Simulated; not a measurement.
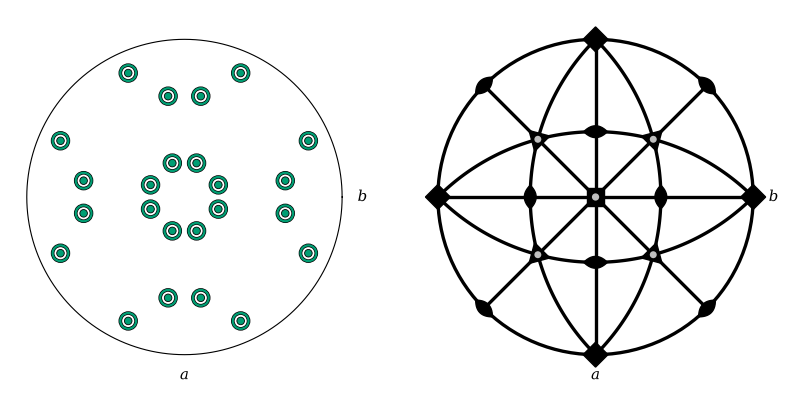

Stereographic projection: filled dots lie in the upper hemisphere, open rings in the lower; heavy lines are mirror planes (a heavy rim: a mirror in the plane of the page); lens, triangle, square and hexagon are 2-, 3-, 4- and 6-fold axes, a lens in an open square is −4, a triangle in an open hexagon −6; thin dashed diameters join the ends of axes that lie in the page; a small open circle marks inversion. The c axis points at the viewer. Left: one general form; right: the symmetry elements. Computed from the symmetry operations of a computed or model structure of composition CsPbI3.

### Name the crystal class.

m-3m (Oh), order 48, cubic system: three fourfold axes, four threefold axes, six twofold axes, nine mirror planes, an inversion centre.

### Which physical properties does it allow?

It is centrosymmetric, so neither piezoelectric nor pyroelectric; it is not chiral.

Run time: a run of the PBEsol cell relaxation behind this (5 atoms in its input) took 15 s (wall time) on 2 threads of Arm Neoverse V2, with a peak memory of 0.6 GiB. The host was shared, and the program was a development build.
